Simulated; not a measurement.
**Run report: TaRu, band-structure calculation (part 1 of 2)**

TaRu (slab, 10 atoms in the cell), computed with DFT PBE, spin-orbit coupling, plane waves, PAW.

The structure derives from an entry of the Crystallography Open Database. It belongs to a series of runs on one base structure; here: bands of the relaxed slab with spin-orbit coupling. Figures and captions count atoms from 1; the log counts them from 0 in places.

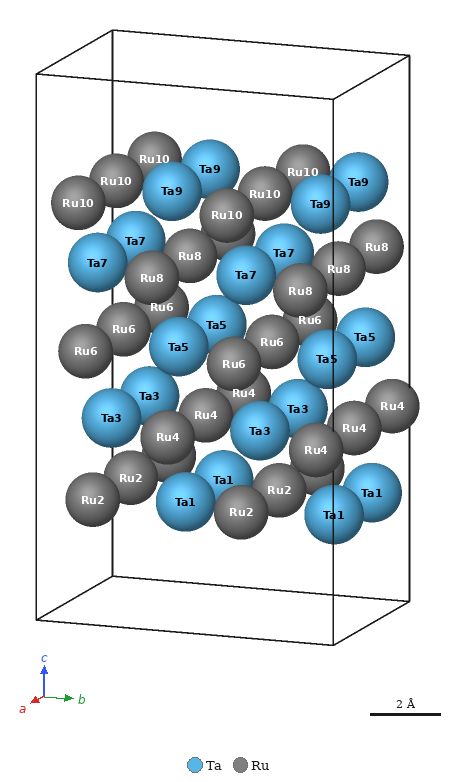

The input geometry (spheres-only view of the 2 × 2 repeat of the cell, with the vacuum cut short, seen slightly off an axis; atoms are numbered from 1 in the order of the input). An atom can appear more than once, as a periodic image.

### Summary

```json
{"quantity": "outcome", "value": "converged"}
{"quantity": "electrons treated", "value": "145"}
{"quantity": "free energy", "value": "−79175.0539 eV"}
{"quantity": "work function, top face", "value": "4.48 eV"}
{"quantity": "work function, bottom face", "value": "4.48 eV"}
{"quantity": "Fermi energy", "value": "7.680 eV"}
{"quantity": "gap on the k-point mesh", "value": "none (metallic)"}
{"quantity": "net moment of the cell", "value": "0.00 μB"}
{"quantity": "integrated absolute moment", "value": "0.00 μB"}
{"quantity": "work function (upper face)", "value": "4.48 eV"}
{"quantity": "largest force (length of the vector)", "value": "0.026 eV/Å"}
{"quantity": "hardware", "value": "4 threads of AMD EPYC (Zen 3), 24 GiB of memory available, shared host"}
{"quantity": "wall time", "value": "11 min (CPU time 43 min)"}
{"quantity": "peak memory", "value": "6.4 GiB"}
```

The program warns: the exchange-correlation potential is rough where the density is thin.

### The input
```yaml
crystal:
  lattice:
    - [3.0563393341, 0.0, 0.0]
    - [0.0, 4.5886137094, 0.0]
    - [0.0, 0.0, 24.1187591333]
  atoms:
    - { symbol: Ta, position: [0.5, 0.8764974625, 0.3102060148] }
    - { symbol: Ru, position: [0.0, 0.3792444794, 0.3187317419] }
    - { symbol: Ta, position: [0.5, 0.37752802, 0.4053884463] }
    - { symbol: Ru, position: [0.0, 0.883878825, 0.403007481] }
    - { symbol: Ta, position: [0.5, 0.8308333031, 0.4999906888] }
    - { symbol: Ru, position: [0.0, 0.3307865984, 0.5000177321] }
    - { symbol: Ta, position: [0.5, 0.2844090909, 0.5946230687] }
    - { symbol: Ru, position: [0.0, 0.7781105646, 0.5969765716] }
    - { symbol: Ta, position: [0.5, 0.7854748445, 0.6897869731] }
    - { symbol: Ru, position: [0.0, 0.2827263571, 0.6812712817] }
basis:
  ecutwfc: 420
kpoints:
  mp_grid: { grid: [11, 8, 1] }
  band_path:
    path: [[0.5, 0, 0], [0, 0, 0], [0, 0.5, 0], [0.5, 0.5, 0], [0, 0, 0]]
    npoints: 12
hamiltonian:
  xc: pbe
scf:
  occupations: { method: gaussian, width: 0.1 }
  n_extra_bands: 52
output:
  forces: true
  eigenvalues: true
  populations: true
  fatbands: true
  write_density: true
  write_potential: true
  elf: true
  volumetric_format: npy
magnetization:
  noncollinear: true
  spin_orbit: true
efield:
  axis: 3
  dipole_correction: true
  ramp_width: 0.04
```

Launch command:
```bash
dft run input.yaml --threads 4 --pin off --max-ram 9216MiB --backend cpu --events-out ev --progress --plain --runs-dir out
```

### The program's output
```
scf.n_extra_bands = 52 over 145 filled bands (N_el = 145.0): the run solves 197 bands
Engine: dft, x86_64-unknown-linux-gnu
Pseudopotentials: kind: paw_fr
Pseudopotential: Ta, paw_fr, valence charge 13, recommended cutoff 420 eV (normal), Ta.paw#standard-fr
Pseudopotential: Ru, paw_fr, valence charge 16, recommended cutoff 420 eV (normal), Ru.paw#standard-fr
Functional definition: PBE
  parameter kappa = 0.804
  parameter beta = 0.06672455060314922
  exchange = pbe_x(kappa = kappa, mu = beta*pi^2/3)
  correlation = pbe_c(beta = beta)
non-collinear run that drives no moment, with spin-orbit: no starting moment large enough to seed its density (crystal.atoms[].spin), no starting occupations that ask for one, no magnetisation constraint and no magnetic field, so the semilocal B_xc is pinned to zero
Crystal: 10 atoms, lattice volume = 338.250 Å³
Basis set: ecut = 420 eV, 6605 PW (Γ), exchange–correlation on 48×64×324 points (8 copies of the dense FFT grid, shifted against one another)
Bands: 197, of which v1, the nominal top of the filled ones, is band 145 counted from 1 (144 counted from 0)
Symmetry: 2 space group operations + 2 with time reversal
Space group: Pm (ITA 6), of the structure as read, at distance tolerance 7.0e-5 Å
k-points: 30 of 88 (time reversal used)
Projection manifold: j_resolved (fully-relativistic pseudo-atomic orbitals)
Non-local potential: Ta, projectors of the file, l = 0: 3, l = 1: 4, l = 2: 4, l = 3: 2
Non-local potential: Ru, projectors of the file, l = 0: 3, l = 1: 4, l = 2: 4, l = 3: 2
PAW form: soft (Blöchl's): semilocal exchange-correlation on the pseudo side does not see the compensation charge
PAW one-centre angular grid: Ta, 590 points (default); XC on 64 Gauss nodes
PAW one-centre angular grid: Ru, 590 points (default); XC on 64 Gauss nodes
Initial density: superposition of atomic densities (neutral atoms: chi_scale 0, normalization atom)
Initial wavefunctions: pseudopotential atomic-orbital guess
Functional: x = pbe(κ = 0.804, μ = 0.2195149727645171), c = pbe(β = 0.06672455060314922)
SCF iter   1: F=—  HF=-79180.386635 eV  |F-HF|=—  |Δ(HF+E_count)|=         —  Δρ=7.21e-2  dr2=3.30e1  dr2_m=0.00e0 (ungated)  ethr=3.10e-3  |M|=0.00e0 ∫|m|=0.00e0 μB  |m|>n=0.0e0 m-floor=0.0e0 τ_xc=0.0e0  β_m=1.00  p=-0.000 e·Å  D=-5.46e-9 V/Å  ΔV_dip=0.00 eV  dr2_dipole=1.02e-5  V_vac-E_F(+/−)=6.42/6.42 eV  ⟨swp⟩=8.4  Hψ=32561  notcnv=0  defer=254
efield: sawtooth ramp at fractional position 0.9800 (placed from the atoms, in the widest stretch of the axis that holds none; the zero of the levels goes with the place), width 0.0400; the density the first Hamiltonian is built on has a dipole p = -0.000 e·Å; the dipole correction subtracts the counter field D = -5.46e-9 V/Å, which shifts the + side's vacuum level by +0.00 eV against the − side's; the planar-averaged density in the ramp window peaks in size at 2.4e-6 e/Å³
preconditioner: auto → LDOS  [metal: Δε(μ)=0.022 eV  Ē_g=5.852 eV  σ=0.100 eV  W_gap=0.12  n_scr=66 (ndim 8)  ℏωp=16.3 eV  f_vac=0.465  D(μ)=10.20/eV (n_scr^D=64)  β→1.0]
spin=Noncollinear: LDOS preconditioning applied to the charge; magnetization (m_x, m_y, m_z) channels mix plain (no charge-response kernel on spin).
SCF iter   2: F=—  HF=-79177.963733 eV  |F-HF|=—  |Δ(HF+E_count)|=    2.42e0  Δρ=6.13e-2  dr2=1.71e1  dr2_m=0.00e0 (ungated)  ethr=3.10e-3  |M|=0.00e0 ∫|m|=0.00e0 μB  |m|>n=0.0e0 m-floor=0.0e0 τ_xc=0.0e0  β_m=0.79  p=-0.000 e·Å  D=-5.22e-5 V/Å  ΔV_dip=0.00 eV  dr2_dipole=1.26e-5  V_vac-E_F(+/−)=4.29/4.29 eV  ⟨swp⟩=4.1  Hψ=13762  notcnv=0  defer=1198
SCF iter   3: F=—  HF=-79175.186622 eV  |F-HF|=—  |Δ(HF+E_count)|=    2.78e0  Δρ=1.25e-2  dr2=8.20e-1  dr2_m=0.00e0 (ungated)  ethr=3.10e-3  |M|=0.00e0 ∫|m|=0.00e0 μB  |m|>n=0.0e0 m-floor=0.0e0 τ_xc=0.0e0  β_m=0.73  p=-0.000 e·Å  D=-1.87e-4 V/Å  ΔV_dip=0.00 eV  dr2_dipole=2.00e-4  V_vac-E_F(+/−)=4.89/4.88 eV  ⟨swp⟩=3.0  Hψ=11409  notcnv=0  defer=1164
SCF iter   4: F=—  HF=-79175.054049 eV  |F-HF|=—  |Δ(HF+E_count)|=   1.33e-1  Δρ=2.92e-3  dr2=3.26e-2  dr2_m=0.00e0 (ungated)  ethr=5.65e-4  |M|=0.00e0 ∫|m|=0.00e0 μB  |m|>n=0.0e0 m-floor=0.0e0 τ_xc=0.0e0  β_m=0.71  p=0.000 e·Å  D=9.35e-5 V/Å  ΔV_dip=-0.00 eV  dr2_dipole=6.21e-7  V_vac-E_F(+/−)=4.63/4.63 eV  ⟨swp⟩=2.9  Hψ=10103  notcnv=0  defer=1166
SCF iter   5: F=—  HF=-79175.052395 eV  |F-HF|=—  |Δ(HF+E_count)|=   1.65e-3  Δρ=9.94e-4  dr2=4.00e-3  dr2_m=0.00e0 (ungated)  ethr=2.25e-5  |M|=0.00e0 ∫|m|=0.00e0 μB  |m|>n=0.0e0 m-floor=0.0e0 τ_xc=0.0e0  β_m=0.70  p=-0.000 e·Å  D=-2.74e-5 V/Å  ΔV_dip=0.00 eV  dr2_dipole=5.52e-7  V_vac-E_F(+/−)=4.54/4.54 eV  ⟨swp⟩=2.6  Hψ=8885  notcnv=0  defer=1166
SCF iter   6: F=—  HF=-79175.053084 eV  |F-HF|=—  |Δ(HF+E_count)|=   6.88e-4  Δρ=3.11e-4  dr2=7.14e-4  dr2_m=0.00e0 (ungated)  ethr=2.76e-6  |M|=0.00e0 ∫|m|=0.00e0 μB  |m|>n=0.0e0 m-floor=0.0e0 τ_xc=0.0e0  β_m=0.73  p=0.000 e·Å  D=6.82e-6 V/Å  ΔV_dip=-0.00 eV  dr2_dipole=1.33e-7  V_vac-E_F(+/−)=4.50/4.50 eV  ⟨swp⟩=2.4  Hψ=7144  notcnv=0  defer=1166
SCF iter   7: F=—  HF=-79175.053230 eV  |F-HF|=—  |Δ(HF+E_count)|=   1.47e-4  Δρ=8.91e-5  dr2=3.05e-5  dr2_m=0.00e0 (ungated)  ethr=4.92e-7  |M|=0.00e0 ∫|m|=0.00e0 μB  |m|>n=0.0e0 m-floor=0.0e0 τ_xc=0.0e0  β_m=0.69  p=-0.000 e·Å  D=-7.31e-6 V/Å  ΔV_dip=0.00 eV  dr2_dipole=1.83e-9  V_vac-E_F(+/−)=4.49/4.49 eV  ⟨swp⟩=2.2  Hψ=6883  notcnv=0  defer=1166
SCF iter   8: F=—  HF=-79175.053875 eV  |F-HF|=—  |Δ(HF+E_count)|=   6.44e-4  Δρ=3.93e-5  dr2=1.04e-5  dr2_m=0.00e0 (ungated)  ethr=2.10e-8  |M|=0.00e0 ∫|m|=0.00e0 μB  |m|>n=0.0e0 m-floor=0.0e0 τ_xc=0.0e0  β_m=0.71  p=-0.000 e·Å  D=-8.93e-6 V/Å  ΔV_dip=0.00 eV  dr2_dipole=1.12e-9  V_vac-E_F(+/−)=4.48/4.48 eV  ⟨swp⟩=2.8  Hψ=11078  notcnv=0  defer=1166
SCF iter   9: F=—  HF=-79175.053878 eV  |F-HF|=—  |Δ(HF+E_count)|=   2.79e-6  Δρ=1.35e-5  dr2=1.07e-6  dr2_m=0.00e0 (ungated)  ethr=7.16e-9  |M|=0.00e0 ∫|m|=0.00e0 μB  |m|>n=0.0e0 m-floor=0.0e0 τ_xc=0.0e0  β_m=0.68  p=-0.000 e·Å  D=-8.99e-6 V/Å  ΔV_dip=0.00 eV  dr2_dipole=3.38e-10  V_vac-E_F(+/−)=4.48/4.48 eV  ⟨swp⟩=2.0  Hψ=6288  notcnv=0  defer=1166
SCF iter  10: F=—  HF=-79175.053878 eV  |F-HF|=—  |Δ(HF+E_count)|=   6.33e-7  Δρ=5.14e-6  dr2=1.09e-7  dr2_m=0.00e0 (ungated)  ethr=7.36e-10  |M|=0.00e0 ∫|m|=0.00e0 μB  |m|>n=0.0e0 m-floor=0.0e0 τ_xc=0.0e0  β_m=0.69  p=-0.000 e·Å  D=-1.01e-5 V/Å  ΔV_dip=0.00 eV  dr2_dipole=5.69e-11  V_vac-E_F(+/−)=4.48/4.48 eV  ⟨swp⟩=2.6  Hψ=7309  notcnv=0  defer=1166
SCF iter  11: F=-79175.053878 eV  HF=-79175.053878 eV  |F-HF|=7.97e-9  |Δ(HF+E_count)|=   1.47e-7  Δρ=2.25e-6  dr2=3.57e-8  dr2_m=0.00e0 (ungated)  ethr=6.90e-11  |M|=0.00e0 ∫|m|=0.00e0 μB  |m|>n=0.0e0 m-floor=0.0e0 τ_xc=0.0e0  p=-0.000 e·Å  D=-9.50e-6 V/Å  ΔV_dip=0.00 eV  dr2_dipole=4.01e-12  V_vac-E_F(+/−)=4.48/4.48 eV  ⟨swp⟩=22.9  Hψ=54859  notcnv=0
SCF 1 converged in 11 iterations: F = -79175.053878 eV  dr2 = 3.57e-8
  greatest PAW one-centre occupation: 0.999 electrons in one spin orbital (limit 2), on the Ta atom at site 6 (counted from 0), in its partial waves of l = 0
```

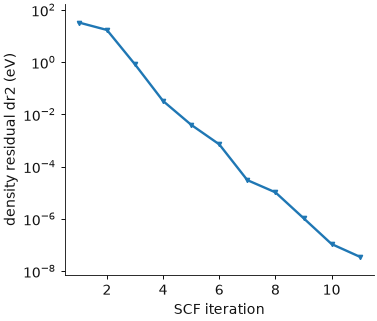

Convergence of the self-consistent field: density residual dr2 against the SCF iteration. The residual falls at every step.

```
NSCF: frozen V_eff on 49 k-points
efield: sawtooth ramp at fractional position 0.9800 (kept from the solve that this one continues, or follows in the run), width 0.0400; the density the first Hamiltonian is built on has a dipole p = -0.000 e·Å; the dipole correction subtracts the counter field D = -9.50e-6 V/Å, which shifts the + side's vacuum level by +0.00 eV against the − side's; the planar-averaged density in the ramp window peaks in size at 2.8e-6 e/Å³
WARN: The output density's exchange-correlation potential varies sharply where the density is thin. Do not read a vacuum level from v_tot or v_xc, or from such a field of the output density. On a cell that repeats whose density bears no net charge and no dipole along the vacuum's axis use v_es (v_loc + v_h of the components); under efield.dipole_correction with no amplitude use v_es + v_field, which holds any external_charges[].barrier, or the levels of the report's work_function block, which leave it out; under a non-zero efield.amplitude the vacuum is tilted and has no level; on a cell that repeats and bears such a dipole with no correction it is tilted too, and efield.dipole_correction with no amplitude gives each side of its ramp a level where efield: is served; in a cell that repeats whose density bears a net charge (total_charge, or a fill off its count) it is curved and has none; of a slab under crystal.periodic whose density bears no net charge use v_es, which has a level on each side, short of where the two are joined; of another it falls or rises all the way out and has none; of a slab beside external_charges read slab_vacuum_level instead, which it has where they leave it neutral. The grid or the basis barely resolves most such structure, and the values can differ between equally converged runs; as a rule a tighter scf.convergence.dr2_threshold does not remove it. Where the density itself ripples (under the LDA too) a higher basis.ecutwfc lessens it. The files hold the spikes' plane waves up to the density's cutoff. Files: v_tot_of_output_density and the like, and their columns of v_z.tsv (output.write_potential); v_xc_of_output_density and the like, and their columns of v_comp_z.tsv (output.write_potential_components). Measured: with its Gaussian average of σ = 0.25 Å subtracted twice, the exchange-correlation potential is over 0.1 eV at 247 of the grid points where the equally averaged density (valence and model cores) is under 1e-3 e/Å³, and 0.276 eV at the most among them, at an averaged density of 5.5e-8 e/Å³. The input density's (outcome.potential() and, of a run that writes arrays, v_tot and v_xc) is over 0.1 eV, so measured, at 41 points of its own thin density, 0.139 eV at the most. See output.write_potential in the manual, Limitations
SCF converged after 11 iterations
Magnetization: |M| = 0.0000 μB,  M = (+0.0000, +0.0000, +0.0000) μB
Absolute magnetization: 0.0000 μB (∫|m|)
  site 0: m = (+0.0000, +0.0000, +0.0000) μB, |m| = 0.0000 μB  (R = 1.12 Å)
  site 1: m = (+0.0000, +0.0000, +0.0000) μB, |m| = 0.0000 μB  (R = 1.07 Å)
  site 2: m = (+0.0000, +0.0000, +0.0000) μB, |m| = 0.0000 μB  (R = 1.07 Å)
  site 3: m = (+0.0000, +0.0000, +0.0000) μB, |m| = 0.0000 μB  (R = 1.12 Å)
  site 4: m = (+0.0000, +0.0000, +0.0000) μB, |m| = 0.0000 μB  (R = 1.14 Å)
  site 5: m = (+0.0000, +0.0000, +0.0000) μB, |m| = 0.0000 μB  (R = 1.14 Å)
  site 6: m = (+0.0000, +0.0000, +0.0000) μB, |m| = 0.0000 μB  (R = 1.07 Å)
  site 7: m = (+0.0000, +0.0000, +0.0000) μB, |m| = 0.0000 μB  (R = 1.12 Å)
  site 8: m = (+0.0000, +0.0000, +0.0000) μB, |m| = 0.0000 μB  (R = 1.12 Å)
  site 9: m = (+0.0000, +0.0000, +0.0000) μB, |m| = 0.0000 μB  (R = 1.07 Å)
Free energy (F): -79175.053878 eV
Harris-Foulkes:  -79175.053878 eV  (|F-HF|=7.97e-9)
Internal energy: -79175.010600 eV  (E = F + TS)
E sigma→0 (E₀):  -79175.032239 eV
Entropy (-TS):   -0.043279 eV (-4.328 meV/atom)
Fermi energy:    7.679791 eV
Dipole field:    D = -0.000007 V/Å  (p = -0.000014 e·Å, saw-weighted, corrected)
Work function:   Φ+ = 4.4815 eV   Φ− = 4.4813 eV
Levels:          The Fermi level and band energies are counted from a zero that moves with the ramp; work functions are not
--- Per-component energies (eV) ---
  E_band       = -2849.281889
  E_kinetic    = 4388.558110
  E_local      = -168462.164270  (includes V_loc(G=0)·N_el)
  E_nonlocal   = 1769.828381
  E_hartree    = 81666.593746
  E_xc         = -2037.786399
  E_vxc        = -2207.425604  (∫ρ·V_xc dr)
  E_paw        = -59390.149345  (= ΣΔE_a)
  E_vpaw       = -1671.299080  (= ΣTr[D̂ρ^β])
  E_aug_tail   = -0.000161  (compensation charges beyond the density's cutoff)
  E_efield     = 0.000000  (sawtooth field / dipole correction)
  E_vefield    = 0.000000  (∫n·V_field dr)
  E_ewald      = 62890.109338
  E_smearing   = -0.043279  (= −TS)
  E_closure    = -0.000000  (closes the sum)
  Σ components = -79175.053878   (vs F -79175.053878, Δ=0.00e0)
--- Forces (eV/Å), atoms counted from 1 ---
  atom   1  Ta     0.00000000    -0.00017792     0.00349293
  atom   2  Ru     0.00000000     0.00237291     0.00552826
  atom   3  Ta     0.00000000    -0.00349225    -0.02537596
  atom   4  Ru     0.00000000     0.00187596     0.01949885
  atom   5  Ta     0.00000000    -0.00192918    -0.00126270
  atom   6  Ru     0.00000000    -0.00055119     0.00389200
  atom   7  Ta     0.00000000     0.00503584     0.02519562
  atom   8  Ru     0.00000000    -0.00080422    -0.02304084
  atom   9  Ta     0.00000000    -0.00082621    -0.00158007
  atom  10  Ru     0.00000000    -0.00150931    -0.00634823
  max |Σ_I F_I| component: 5.57e-6 eV/Å
--- Band table (eV; the first three rows and the last of 30) ---
```
